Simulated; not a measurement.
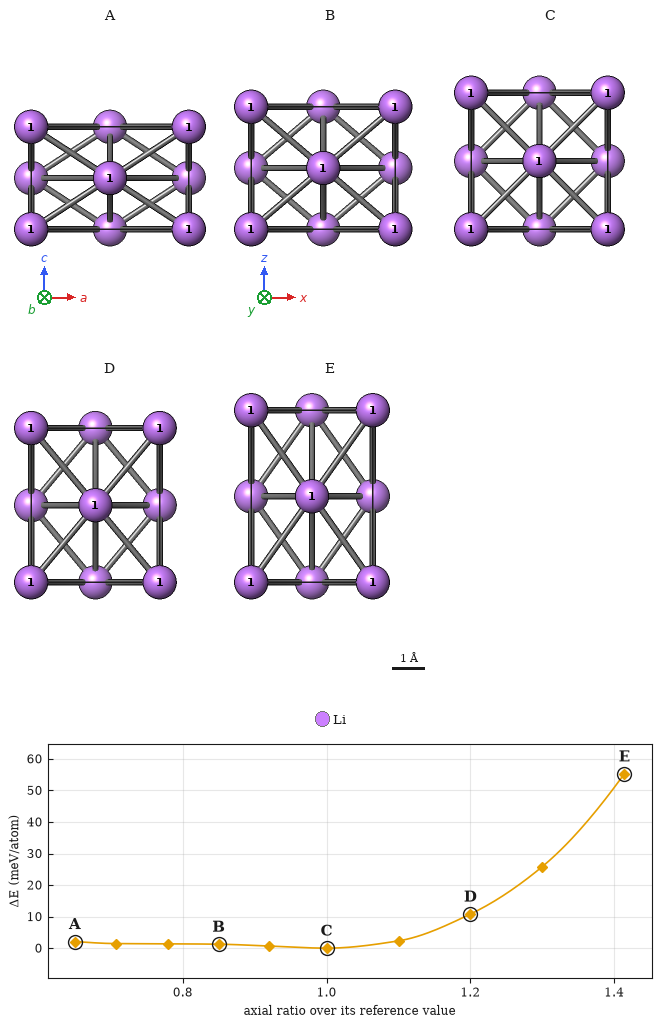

A scan of crystalline Li (Fm-3m): the ratio of the cell's length along z to its lengths across, counted as 1 for the reference, is changed at fixed volume (a tetragonal or Bain path), with the atoms kept at their fractional coordinates. x, y and z are the Cartesian axes of the input. The lettered frames are marked on the plot. A ball-and-stick model of the conventional cell (4 times the calculation's cell), seen along the b axis. Lengths and directions refer to the drawn axes.

These are results of DFT r2SCAN, scalar-relativistic, plane waves, PAW, not measurements. (plane-wave cutoff 500 eV; k-point mesh 20 × 20 × 20; occupations gaussian; smearing width 0.15 eV; no spin polarisation). Energies (free energies at the smearing named) are counted from the cell as listed in its source, which wasn't relaxed.

What does the scan show?

Answer. Of the computed points the lowest is at the relative ratio 1.00, 0.0 meV/atom. The end points stand at 2.1 meV/atom (0.65) and 55.2 meV/atom (1.414). The distortion takes the space group from Fm-3m to I4/mmm, except for Im-3m at 0.707. At the relative ratio 1.414 the cell of the drawing goes a 4.404 → 3.924 Å, b 4.404 → 3.924 Å, c 4.404 → 5.548 Å.

The computed points:

```csv
axial ratio over its reference value,ΔE (meV/atom)
0.650,2.1
0.707,1.5
0.780,1.4
0.850,1.3
0.920,0.7
1.000,0.0
1.100,2.3
1.200,10.8
1.300,25.8
1.414,55.2
```

Time and hardware: 10 of the runs behind this (r2SCAN single point) needed 5.7 to 15 s of wall time each (median 11 s), on one thread of Arm Neoverse V1. Launch command: `dft run input.yaml --threads 1 --pin off --max-ram 2560MiB --backend cpu --events-out ev --progress --plain --runs-dir out`. The hosts were shared, so the times are rough. The program was a development build.
